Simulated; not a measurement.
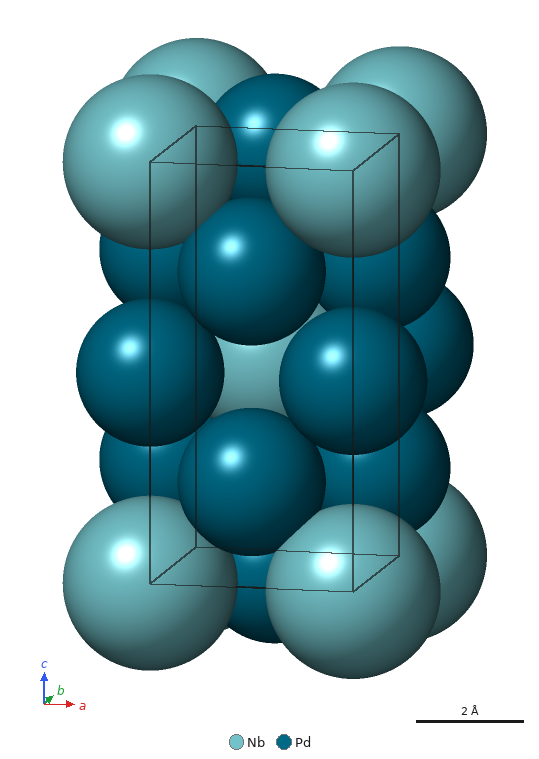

The crystal in a space-filling representation, seen slightly off an axis. The conventional unit cell is drawn as a box. Cell: a = 3.90 Å, b = 3.90 Å, c = 8.03 Å, α = 90.00°, β = 90.00°, γ = 90.00°.

Starting structure: a structure as deposited in the Crystallography Open Database. Earlier steps of the study, as a rule a relaxation of our own, may have changed the cell and positions, so they can lie some per cent off the listed ones. An electronic-structure calculation with the program was run on it.

Q: Caption:

A: The material is NbPd$_{3}$. The atoms follow space group I4/mmm (No. 139); the Bravais lattice is body-centred tetragonal. Atoms per cell: 8 (2 Nb, 6 Pd). The coordination shell of Nb holds twelve Pd in a cuboctahedral arrangement at about 2.8 Å. Pd sits among eight Pd and four Nb in a cuboctahedral arrangement (about 2.8 Å to Pd, 2.8 Å to Nb).

The calculation used DFT r2SCAN, scalar-relativistic, plane waves, PAW, with plane waves up to 500 eV, k-points about 0.14 Å⁻¹ apart, Gaussian smearing of 0.1 eV, no spin polarisation.

Q: What is the band gap, if any?

A: No gap: in this calculation bands cross the Fermi level.

Q: How are the electrons shared out in a Bader analysis?

A: Nb +1.50 e; Pd -0.52 to -0.49 e.

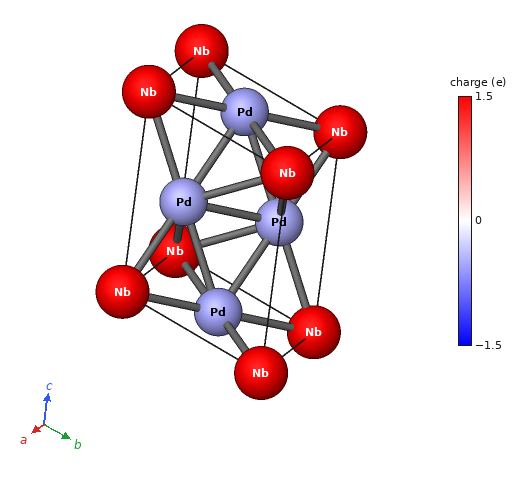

The atoms coloured by those charges. The run's cell of 4 atoms is drawn in a reduced setting, so axes and origin can differ from the first picture.

Q: Is this the optimised geometry for these settings?

A: Yes. All forces vanish to within 0.01 eV/Å. The pressure is 0.0 GPa, close to zero.

Cost: the r2SCAN single point behind this (4 atoms in its input) took 5.8 min of wall time on one thread of Arm Neoverse V1, with a peak memory of 2.1 GiB. Command: `dft run input.yaml --threads 1 --pin off --max-ram 2560MiB --backend cpu --events-out ev --progress --plain --runs-dir out`. The host was shared with other jobs. The program was a development build.
